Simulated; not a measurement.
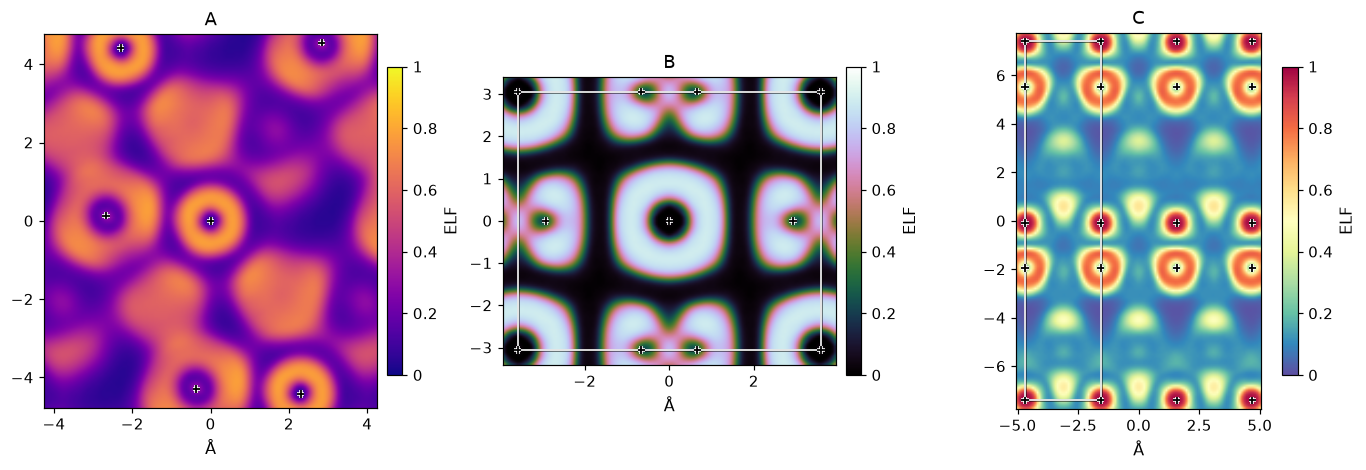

The electron localisation function of 3 systems, each on a plane through atoms (crosses mark nuclei in the plane).

These are results of DFT PBEsol, scalar-relativistic, plane waves, PAW, not measurements.

System 1: CoO, the (010) plane of the conventional cell. Space group R3m; a cell that goes back to a database of computed crystals (as listed there, or changed since), not necessarily the ambient phase; spin-polarised.

```yaml
crystal:
  lattice:
    - [3.12974, 0.00000, 0.00000]
    - [-1.56487, 2.71044, 0.00000]
    - [0.00000, 0.00000, 14.82380]
  atoms:
    - { symbol: Co, position: [0.00000, 0.00000, 0.00342] }
    - { symbol: Co, position: [0.66667, 0.33333, 0.33675] }
    - { symbol: Co, position: [0.33333, 0.66667, 0.67009] }
    - { symbol: Co, position: [0.33333, 0.66667, 0.16402] }
    - { symbol: Co, position: [0.00000, 0.00000, 0.49736] }
    - { symbol: Co, position: [0.66667, 0.33333, 0.83069] }
    - { symbol: O, position: [0.33333, 0.66667, 0.03904] }
    - { symbol: O, position: [0.00000, 0.00000, 0.37237] }
    - { symbol: O, position: [0.66667, 0.33333, 0.70570] }
    - { symbol: O, position: [0.66667, 0.33333, 0.21019] }
    - { symbol: O, position: [0.33333, 0.66667, 0.54352] }
    - { symbol: O, position: [0.00000, 0.00000, 0.87685] }
```

System 2: CsO2, the (110) plane of the conventional cell. Space group I4/mmm; spin-polarised.

```xyz
6
Lattice="4.3230 0.0000 0.0000 0.0000 4.3230 0.0000 0.0000 0.0000 7.1755" Properties=species:S:1:pos:R:3 pbc="T T T"
Cs    0.0000    0.0000    0.0000
Cs    2.1615    2.1615    3.5877
O     0.0000    0.0000    2.9242
O     2.1615    2.1615    6.5120
O     0.0000    0.0000    4.2513
O     2.1615    2.1615    0.6635
```

System 3: NbAs2, the (11̄0) plane of the conventional cell. Space group C2/m; computed pressure about −2 GPa in this cell.

Which map belongs to which system?

Panel A is system 3, NbAs2: the plane holds Nb and As. Nb–As (2.67 Å): the ELF is about 0.55 at the midpoint. Panel B is system 2, CsO2: the plane holds Cs and O. O–O (1.33 Å): the ELF peaks at about 0.75 between the atoms. Panel C is system 1, CoO: the plane holds Co and O. Co–O (1.88 Å): the ELF peaks at about 0.85 in the valence shell of O, 0.6 Å from its nucleus, and is about 0.20 at the midpoint: no localised pair shows between them.

Wall-clock times, where recorded: PBEsol single point (6 atoms), 74 s on one thread of Arm Neoverse V2; PBEsol cell relaxation (3 atoms), 4.7 min on one thread of Arm Neoverse V1. Launch command: `dft run input.yaml --threads 1 --pin off --max-ram 2560MiB --backend cpu --events-out ev --progress --plain --runs-dir out`. This isn't a like-for-like benchmark. The hosts were shared, and the program was a development build.
